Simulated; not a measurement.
A series of calculations on NbH₂

## 1. A change

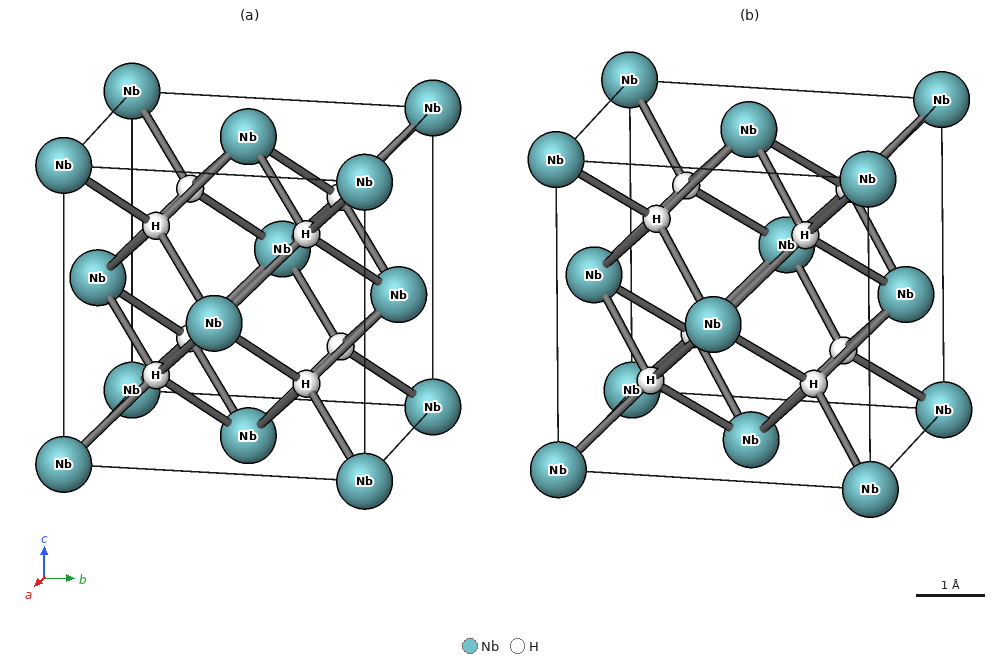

Left: a symmetric starting cell of NbH₂. Right: the same structure after one change, at the same scale. Style: ball-and-stick. Shown: the conventional cell (4 times the calculation's cell), slightly off an axis. Lengths and directions refer to the drawn axes.

Level of theory: DFT PBE, scalar-relativistic, plane waves, PAW. (plane-wave cutoff 420 eV; k-point mesh 15 × 15 × 15; occupations gaussian; smearing width 0.1 eV; no spin polarisation)

Q: What was changed?

A: The cell is strained by +1.4 % along [1 1 1] and +4.4 % across it (volume +10.7 %) and the H atoms are displaced by 0.12 Å relative to the cell. No relaxation follows. The starting cell wasn't computed here and needn't be at equilibrium, so the pressure needn't be due to the change alone.

Q: What does the change do?

A: The pressure is −14.8 GPa (not all of it need come from the change, since the unchanged cell can be under pressure at this level too). The principal stresses (compression positive) are −15.5 GPa along [1 1 1] and −14.5 GPa across it. The largest forces, 0.39 eV/Å, act on 2 H atoms of the calculation's cell. The forces point straight back along the displacements (cosine −1.00). Some distances before and after: H–Nb 1.976 → 2.020 to 2.129 Å. The space group (tolerance 0.01 Å) goes from Fm-3m (No. 225) to R-3m (No. 166).

## 2. A change

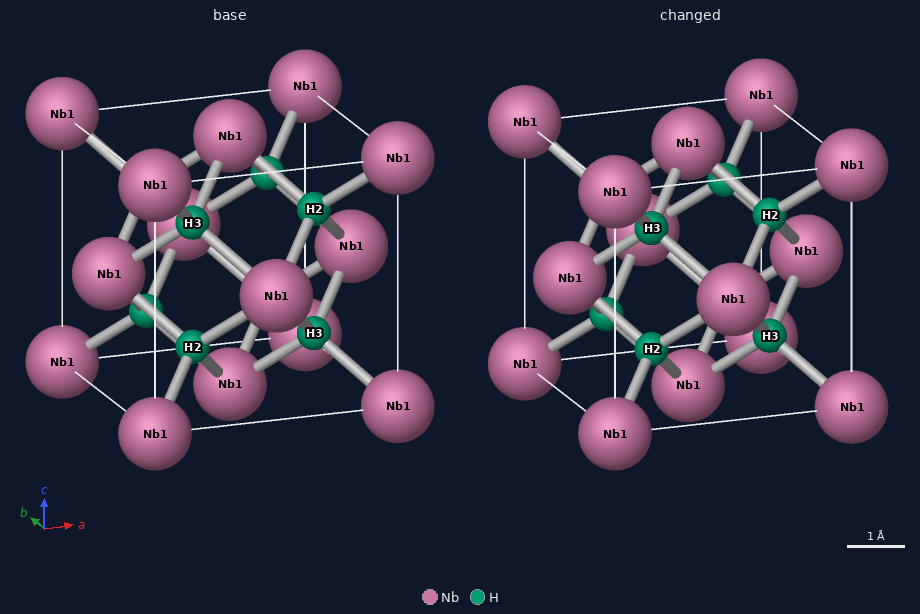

Left: a symmetric starting cell of NbH₂. Right: the same structure after one change, at the same scale. Style: ball-and-stick. Shown: the conventional cell (4 times the calculation's cell), from a free direction. Lengths and directions refer to the drawn axes.

Computed with an electronic-structure code, DFT PBE, scalar-relativistic, plane waves, PAW. Settings: plane-wave cutoff 420 eV; k-point mesh 16 × 16 × 16; occupations gaussian; smearing width 0.1 eV; no spin polarisation.

Which change leads from the left to the right?

Answer. All lengths are scaled by −2.6 % (volume −7.6 %), the atoms keeping their fractional coordinates. No relaxation follows. The starting cell wasn't computed here and needn't be at equilibrium, so the pressure needn't be due to the change alone.

What does the change do?

Answer. The pressure is 16.0 GPa (not all of it need come from the change, since the unchanged cell can be under pressure at this level too). All forces vanish by symmetry. Some distances before and after: H–Nb 1.976 → 1.925 Å. The space group stays Fm-3m (No. 225).

## 3. Distortion

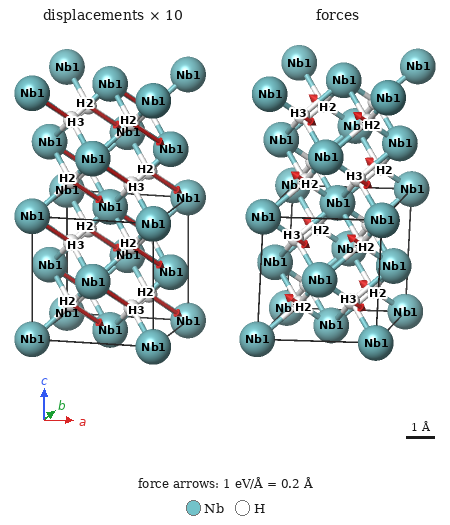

Left: a symmetric starting cell of NbH2, with red arrows for the displacements applied to it (without the part that the change of the cell carries along). Right: the displaced structure with the computed forces. Besides, the cell is strained by −9.0 % along [1 1 −1] and +3.0 % across it (volume −3.4 %). A ball-and-stick model of the conventional cell (4 times the calculation's cell), repeated 1 × 1 × 2 with one cell outlined, seen slightly off an axis. Lengths and directions refer to the drawn axes.

The calculation used DFT PBE, scalar-relativistic, plane waves, PAW. Settings: plane-wave cutoff 420 eV; k-point mesh 15 × 15 × 16; occupations gaussian; smearing width 0.1 eV; no spin polarisation.

How do the forces relate to the distortion?

The H atoms are displaced by 0.17 Å relative to the cell: H2 0.17 Å along [1 1 −1]. No relaxation follows. The starting cell wasn't computed here and needn't be at equilibrium, so the pressure needn't be due to the change alone. Some distances before and after: H–Nb 1.976 → 1.631 to 2.067 Å. The space group (tolerance 0.01 Å) goes from Fm-3m (No. 225) to R-3m (No. 166). The pressure is 20.8 GPa (not all of it need come from the change, since the unchanged cell can be under pressure at this level too). The principal stresses (compression positive) are 81.9 GPa along [1 1 −1] and −9.7 GPa across it. The largest forces, 3.7 eV/Å, act on H2 and H3; on H2 it points along [−1 −1 1]. The forces point straight back along the displacements (cosine −1.00).

Timing: 3 timed runs behind this (PBE single point; inputs of 3 atoms) took 5.3 to 47 s of wall time each, on one thread (processor not recorded). Launch command: `dft run input.yaml --threads 1 --pin off --max-ram 1331MiB --backend cpu --events-out ev --progress --plain --runs-dir out`. The program was a development build.
